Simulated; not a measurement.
CdS

Input file:

```
crystal:
  lattice:
    - [0.0, 2.9165, 2.9165]
    - [2.9165, 0.0, 2.9165]
    - [2.9165, 2.9165, 0.0]
  atoms:
    - { symbol: Cd, position: [0.0, 0.0, 0.0] }
    - { symbol: S, position: [0.75, 0.75, 0.75] }
hamiltonian:
  xc: { exchange: pbesol, correlation: pbesol, exx: { coeff: 0.25 } }
  pseudopotentials: { kind: paw }
kpoints:
  mp_grid: { grid: [4, 4, 4] }
scf:
  occupations: { method: fermi_dirac, width: 0.05 }
output:
  forces: true
  stress: true
  eigenvalues: true
  write_density: true
  write_potential: true
  elf: true
  volumetric_format: npy
relax:
  f_tol: 0.01
  max_steps: 40
  cell: { stress_tol: 0.05 }
```

Command:

```sh
dft run input.yaml --threads 2 --pin off --max-ram 5632MiB --backend cpu --events-out ev --progress --plain --runs-dir out
```

Below, planes, directions and counts refer to the conventional cell (a = 5.82 Å, b = 5.82 Å, c = 5.82 Å, α = 90.00°, β = 90.00°, γ = 90.00°).

The fields are those of the relaxed geometry.

Space group F-43m.

All numbers below come from Kohn-Sham DFT of a periodic cell, PBEsol0, built-in PAW.

Core electrons are frozen (PAW), and the valence fields are smoothed inside the atomic spheres.

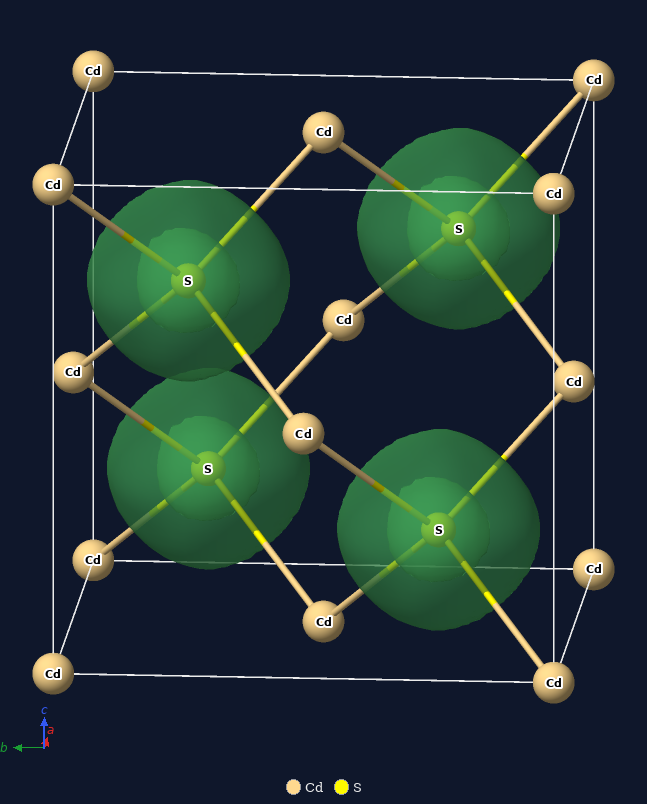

Figure 1. Isosurface of the electron localisation function at 0.75 (green), seen at an oblique angle. Only the valence region is drawn (cores and ρ < 0.01 e/Å³ removed). Sticks mark near contacts.

**Identify the bonds, lone pairs and shells in this picture.**

The surface consists of four regions wrapped around S (the valence shell of each), counted in one cell of 8 atoms. Any copies at cell faces, edges or corners count once. Profiles from the grid: Cd–S (2.52 Å): the ELF peaks at about 0.90 in the valence shell of S, 0.8 Å from its nucleus, and is about 0.35 at the midpoint.

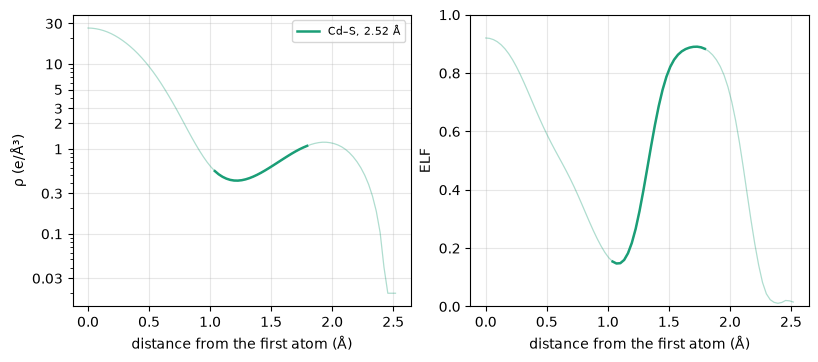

Figure 2. Valence charge density (pseudo) and ELF along straight lines between neighbouring atoms. Thin, pale parts lie inside the atomic spheres.

**What can be read from the curves?**

Cd–S (2.52 Å): ρ at the midpoint is about 0.43 e/Å³; the ELF peaks at about 0.90 in the valence shell of S, 0.8 Å from its nucleus, and is about 0.35 at the midpoint.

**Does the calculation make it a metal, or give it a gap?**

It is gapped, with a Kohn–Sham gap of 2.7 eV at the computed k-points (the band edges may lie off the mesh, which would make the gap smaller).

Timing: the PBEsol0 cell relaxation behind this (2 atoms in its input) took 26 s of wall time on 2 threads of Intel Xeon at 2.7 GHz, with a peak memory of 0.71 GiB. The host was shared, so the time is rough. The program was a development build.
